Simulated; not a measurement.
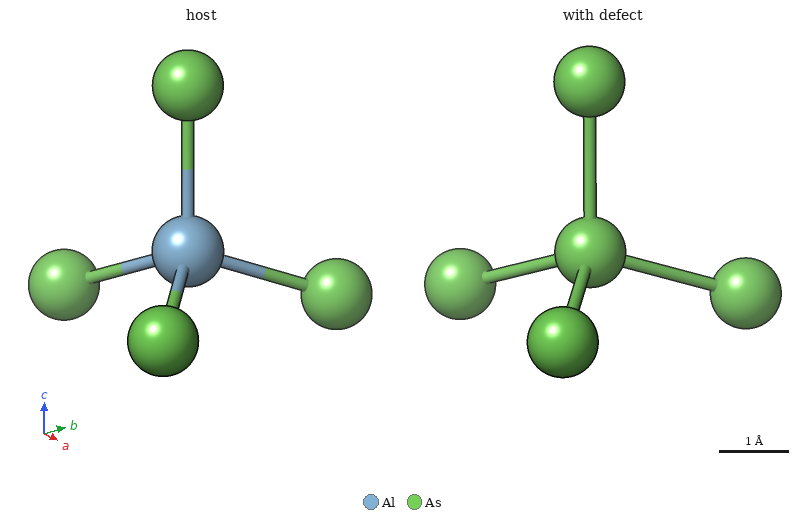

Left: perfect AlAs. Right: the same region with one point defect, after relaxing the atoms in a supercell of 36 sites. The picture is a ball-and-stick view of the atoms within 3.3 Å of one point, seen slightly off an axis.

The calculation used DFT PBE, scalar-relativistic, plane waves, PAW. Set-up: plane-wave cutoff 420 eV; k-point mesh 2 × 2 × 2; occupations gaussian; smearing width 0.01 eV; mesh shifted by (0.5, 0.5, 0.5); collinear spin. The cell is small and the k-mesh coarse, so the numbers are rough. A uniform background neutralises the charged cell. The axes drawn are those of the host's conventional cell.

Q: Which defect is it?

A: An aluminium atom is replaced by arsenic.

The charge state of the cell is +1.

Q: How does the lattice respond?

A: In the host the Al atom has 4 As at 2.48 to 2.49 Å; the As atom ends with 4 As at 2.56 to 2.57 Å. Of the host's atoms, an arsenic atom moves furthest from its site, by 0.12 Å.

Wall times with 36 atoms in the input, where recorded: PBE single point, 5.8 s on 4 threads of Intel Xeon 6975P-C (Granite Rapids); PBE relaxation, 6.1 min on 4 threads of Arm Neoverse V2. Each time covers all that its run computed. The machines were shared, and the program was a development build.
